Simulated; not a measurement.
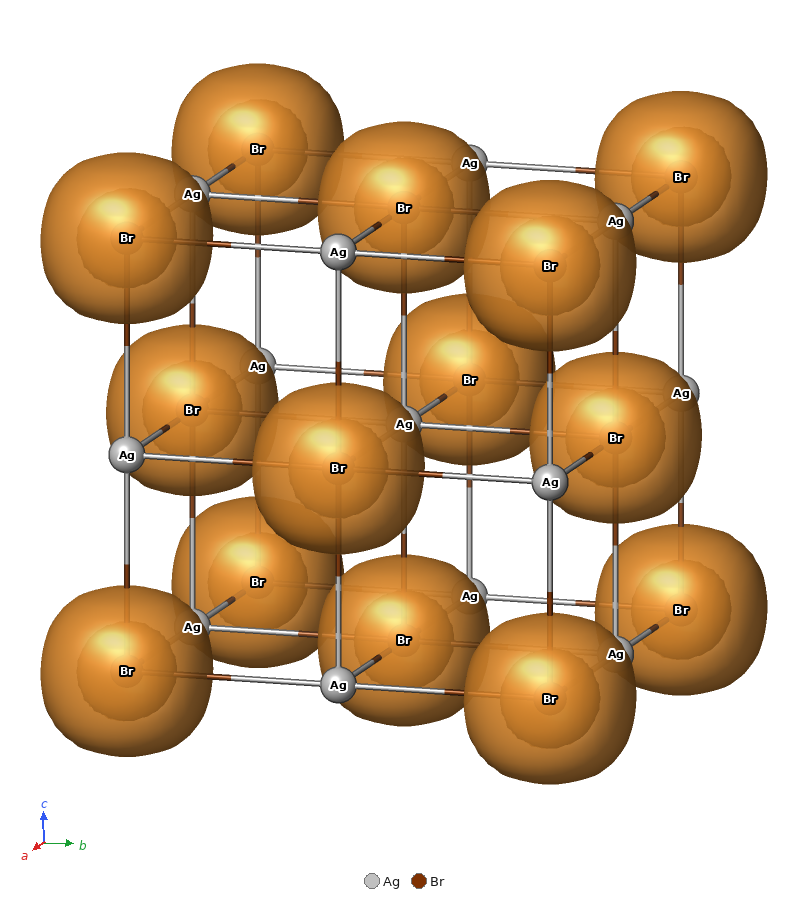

*AgBr. Isosurface of the ELF at 0.75 (orange), seen slightly off an axis. Only the valence region is drawn (cores and ρ < 0.01 e/Å³ removed). Sticks mark near contacts.*

Space group Fm-3m (the run itself found P21/m); a cell that goes back to a database of computed crystals (as listed there, or changed since), not necessarily the ambient phase; started from the database structure prototype, which need not be the ambient phase.

All numbers below come from DFT, PBE, plane waves, PAW.

Core electrons are frozen (PAW), and the valence fields are smoothed inside the atomic spheres.

### Describe the localisation domains.

The surface consists of four regions wrapped around Br (the valence shell of each), counted in one cell of 8 atoms. Any copies at cell faces, edges or corners count once. Along the contacts the grid gives the following. Ag–Br (2.89 Å): the ELF is about 0.20 at the midpoint.

### Does the calculation give a band gap?

It is gapped, with a Kohn–Sham gap of 0.68 eV at the computed k-points (the band edges may lie off the mesh, which would make the gap smaller).

The PBE band structure behind this (4 atoms in its input) needed 19 s on 2 threads of Arm Neoverse N1, with a peak memory of 0.47 GiB. Command: `dft run input.yaml --threads 2 --pin off --max-ram 2211MiB --backend cpu --events-out ev --progress --plain --runs-dir out`. The host was shared, and the program was a development build.
